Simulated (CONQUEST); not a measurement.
**Single-point calculation at one volume of an equation of state of MoS2**

The run: single-point calculation at one volume of an equation of state of MoS2 (P-3m1, 6 atoms in the cell). Method and program: Kohn-Sham DFT of a periodic cell, PBEsol, PseudoDojo NC PBEsol, no spin polarisation (CONQUEST 1.3).

The structure derives from a Materials Project entry. It belongs to a series of runs on one base structure; here: volume scaled by 1.02.

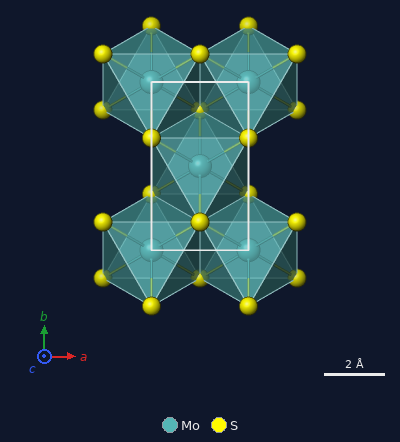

Fig. 1: The input geometry (polyhedral view of the cell of the calculation, along the c axis; polyhedra are completed across the faces of the cell).

### Results in brief

- outcome: converged
- space group (tolerance 0.01 Å): P-3m1 (164)
- electrons treated: 52
- free energy: −5026.0491 eV
- Fermi energy: −5.034 eV
- gap on the k-point mesh: none (metallic)
- pressure: −4.19 GPa
- largest force (length of the vector): 0.016 eV/Å
- hardware: 1 thread of Intel Xeon @ 2.90GHz (Ice Lake), 32 GiB of memory available, shared host
- wall time: 96 s
- peak memory: 0.87 GiB

### Input
```
IO.Title MoS2
IO.Coordinates coords.dat
IO.FractionalAtomicCoords T
IO.Iprint 2
IO.Iprint_init 1
General.NumberOfSpecies 2
General.PseudopotentialType hamann
AtomMove.TypeOfRun static
AtomMove.FullStress T
Grid.PointsAlongX 32
Grid.PointsAlongY 60
Grid.PointsAlongZ 60
DM.SolutionMethod diagon
Diag.MPMesh T
Diag.GammaCentred T
Diag.MPMeshX 8
Diag.MPMeshY 5
Diag.MPMeshZ 4
Diag.kT 0.00183747
minE.SCTolerance 1e-6
SC.MaxIters 100
IO.AtomChargeOutput T
%block ChemicalSpeciesLabel
1 95.940 Mo
2 32.070 S
%endblock
```

Run as:
```bash
OMP_NUM_THREADS=1 Conquest
```

### Output
```
Simulation cell dimensions:     6.1394 a0 x    10.6338 a0 x    12.0078 a0

      Atomic coordinates (a0)
         Atom         X         Y         Z  Species
            1    0.0000    0.0000    6.0039        1
            2    3.0697    5.3169    6.0039        1
            3    0.0000    3.5446    3.0658        2
            4    3.0697    8.8615    3.0658        2
            5    0.0000    7.0892    8.9420        2
            6    3.0697    1.7723    8.9420        2

         Monkhorst-Pack mesh:   8 x   5 x   4 gamma-centred
        This calculation includes non-local pseudopotentials,
         with a maximum core radius of      7.91802317

    Job title: MoS2
    Job to be run: static calculation

    Ground state search:
      Support functions represented with PAO basis
      1:1 PAO to SF mapping
      Non-spin-polarised electrons
      Solving for the K matrix using diagonalisation
      Using Fermi-Dirac smearing

    Integration grid size:     32 x   60 x   60

    Integration grid spacing:  0.192 a0 x 0.177 a0 x 0.200 a0

    Number of species:  2
    --------------------------------------------------------
    |   #  mass (au)  Charge (e)  SF Rad (a0)  NSF  Label  |
    --------------------------------------------------------
    |   1     95.940      14.000        8.205   19  Mo     |
    |   2     32.070       6.000        6.404   13  S      |
    --------------------------------------------------------
          SCF tolerance:                 0.00000100
          SCF iterations:               100

    LibXC version:  6. 2. 2
    Using the GGA functional Perdew, Burke & Ernzerhof SOL
    Using the GGA functional Perdew, Burke & Ernzerhof SOL

           radial cut-off to be used is taken to be max PAO cut-off radius for this species:    7.918023

           greatest ang. mom. for making density from PAOs:  2

           radial cut-off to be used is taken to be max PAO cut-off radius for this species:    6.083497

           greatest ang. mom. for making density from PAOs:  2
    Minimum blocs/proc is     1800. Maximum blocs/proc is     1800
    set_atom_dens: In set_atomic_density, electrons :      52.000000000000
 matrix_size & matrix_size_padH =           90          90

    Screened ion int: energy:    -144.863989739569 Ha

    new_SC_potl: Starting.  Tolerance:  0.10000E-05

    PulayMixSC: Starting Pulay mixing, A_up =  0.500 A_dn =  0.500
    PulayMixSC: Spin non-polarised calculation.
          Harris-Foulkes Energy            :      -184.846438670881071 Ha
          GroundState Energy (E-(1/2)TS)   :      -184.846976558228079 Ha
          Free Energy (E-TS)               :      -184.847514445575058 Ha
          DFT Total Energy                 :      -184.172832374667024 Ha
          Total number of electrons        :        52.000000000000313
    PulayMixSC: Pulay iteration     1 residual:              0.52587E-02
          Harris-Foulkes Energy            :      -185.264677520624872 Ha
          GroundState Energy (E-(1/2)TS)   :      -185.265453776279941 Ha
          Free Energy (E-TS)               :      -185.266230031935038 Ha
          DFT Total Energy                 :      -180.306046060569059 Ha
          Total number of electrons        :        52.000019411259515
    PulayMixSC: Pulay iteration     2 residual:              0.11382E-01
          Harris-Foulkes Energy            :      -184.751725879588548 Ha
          GroundState Energy (E-(1/2)TS)   :      -184.752263742157936 Ha
          Free Energy (E-TS)               :      -184.752801604727324 Ha
          DFT Total Energy                 :      -184.442979386400793 Ha
          Total number of electrons        :        52.000021847916770
    PulayMixSC: Pulay iteration     3 residual:              0.29557E-02
          Harris-Foulkes Energy            :      -184.704374689542703 Ha
          GroundState Energy (E-(1/2)TS)   :      -184.704768302476680 Ha
          Free Energy (E-TS)               :      -184.705161915410628 Ha
          DFT Total Energy                 :      -184.700912314902979 Ha
          Total number of electrons        :        52.000030709831847
    PulayMixSC: Pulay iteration     4 residual:              0.62760E-03
          Harris-Foulkes Energy            :      -184.703188383176013 Ha
          GroundState Energy (E-(1/2)TS)   :      -184.703568491775314 Ha
          Free Energy (E-TS)               :      -184.703948600374616 Ha
          DFT Total Energy                 :      -184.703064866455662 Ha
          Total number of electrons        :        52.000037262966963
    PulayMixSC: Pulay iteration     5 residual:              0.14863E-03
          Harris-Foulkes Energy            :      -184.703146950992391 Ha
          GroundState Energy (E-(1/2)TS)   :      -184.703539052857877 Ha
          Free Energy (E-TS)               :      -184.703931154723364 Ha
          DFT Total Energy                 :      -184.702928318068672 Ha
          Total number of electrons        :        52.000036077056677
    PulayMixSC: Pulay iteration     6 residual:              0.90144E-04
          Harris-Foulkes Energy            :      -184.703127518195771 Ha
          GroundState Energy (E-(1/2)TS)   :      -184.703514389709142 Ha
          Free Energy (E-TS)               :      -184.703901261222512 Ha
          DFT Total Energy                 :      -184.703110131007207 Ha
          Total number of electrons        :        52.000036162240178
    PulayMixSC: Pulay iteration     7 residual:              0.25971E-04
          Harris-Foulkes Energy            :      -184.703128567562942 Ha
          GroundState Energy (E-(1/2)TS)   :      -184.703513614019187 Ha
          Free Energy (E-TS)               :      -184.703898660475460 Ha
          DFT Total Energy                 :      -184.703128382849030 Ha
          Total number of electrons        :        52.000037527494250
    PulayMixSC: Pulay iteration     8 residual:              0.25882E-05
          Harris-Foulkes Energy            :      -184.703128219810338 Ha
          GroundState Energy (E-(1/2)TS)   :      -184.703513510282249 Ha
          Free Energy (E-TS)               :      -184.703898800754160 Ha
          DFT Total Energy                 :      -184.703128166559253 Ha
          Total number of electrons        :        52.000037809673074
    PulayMixSC: Pulay iteration     9 residual:              0.12038E-05
          Harris-Foulkes Energy            :      -184.703127935346771 Ha
          GroundState Energy (E-(1/2)TS)   :      -184.703513067094690 Ha
          Free Energy (E-TS)               :      -184.703898198842609 Ha
          DFT Total Energy                 :      -184.703127907646603 Ha
          Total number of electrons        :        52.000038496935815
    PulayMixSC: Pulay iteration    10 residual:              0.85302E-06
    PulayMixSC: Reached SCF tolerance of  0.85302E-06 after     10 iterations
      | Number of electrons      =        52.000038
      |* band energy as 2Tr[K.H] =       -42.208883465235182 Ha
      |  screened ion-ion energy =      -144.863989739568552 Ha
      |  Ha correction           =         2.033813561664573 Ha
      |  XC correction           =         0.335978246087463 Ha
      | GS Energy as E-(1/2)TS   =      -184.703513067094690 Ha
      | Free Energy as E-TS      =      -184.703898198842609 Ha
      |* Harris-Foulkes energy   =      -184.703127935346771 Ha
      |* DFT total energy        =      -184.703127907646603 Ha
      |  estimated accuracy      =        -0.000000027700167 Ha

    force: Forces on atoms (Ha/a0)
    force:  Atom   X              Y              Z
    force:     1  -0.0000000000  -0.0000000000  -0.0000000000
    force:     2  -0.0000000000   0.0000000000  -0.0000000000
    force:     3  -0.0000000002  -0.0002858103   0.0001290027
    force:     4  -0.0000000002  -0.0002858102   0.0001290028
    force:     5  -0.0000000001   0.0002858103  -0.0001290027
    force:     6  -0.0000000001   0.0002858102  -0.0001290028

    force: Maximum force :        0.00028581(Ha/a0) on atom         5 in y direction
    force: Force Residual:        0.00025603 Ha/a0
    force: Total stress:          5.24609267    -0.00000001    -0.00000002 GPa
                            -0.00000000     5.25956293    -0.09886033
                            -0.00000002    -0.09886032     2.05111608
    force: Average pressure:     -4.18559056 GPa

    force: Finished force
    get_E_and_F: Change in energy during last step of electronic optimisation:  0.28446E-06

    BIBLIOGRAPHY: Please consider citing the following references in the conquest.bib file

    CONQUEST:         Bowler2002pt, Miyazaki2004, Nakata2020
    Basis:            Bowler2019
    DM:               Bowler:2006xr
    Pseudopotentials: Hamann2013, Bowler2019
    XC references from LibXC:
```

### File coords.dat
```
    6.1394161643     0.0000000000     0.0000000000
    0.0000000000    10.6337807235     0.0000000000
    0.0000000000     0.0000000000    12.0078472148
6
  0.0000000000   0.0000000000   0.5000000000 1 T T T
  0.5000000000   0.5000000000   0.5000000000 1 T T T
  0.0000000000   0.3333333330   0.2553193200 2 T T T
  0.5000000000   0.8333333330   0.2553193200 2 T T T
  0.0000000000   0.6666666670   0.7446806800 2 T T T
  0.5000000000   0.1666666670   0.7446806800 2 T T T
```

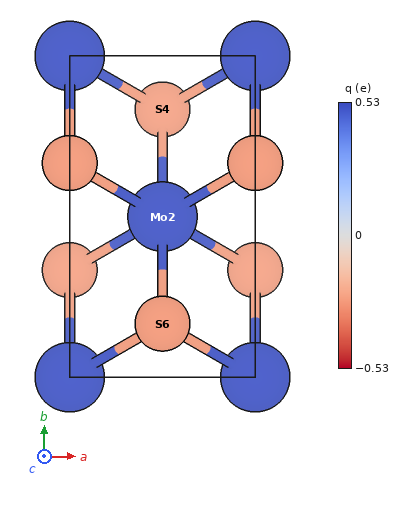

Fig. 2: Mulliken charges, as the colour of each atom (ball-and-stick view of the cell of the calculation, along the c axis; atoms are numbered from 1 in the order of the input). By element: Mo +0.51 and S −0.25 e.
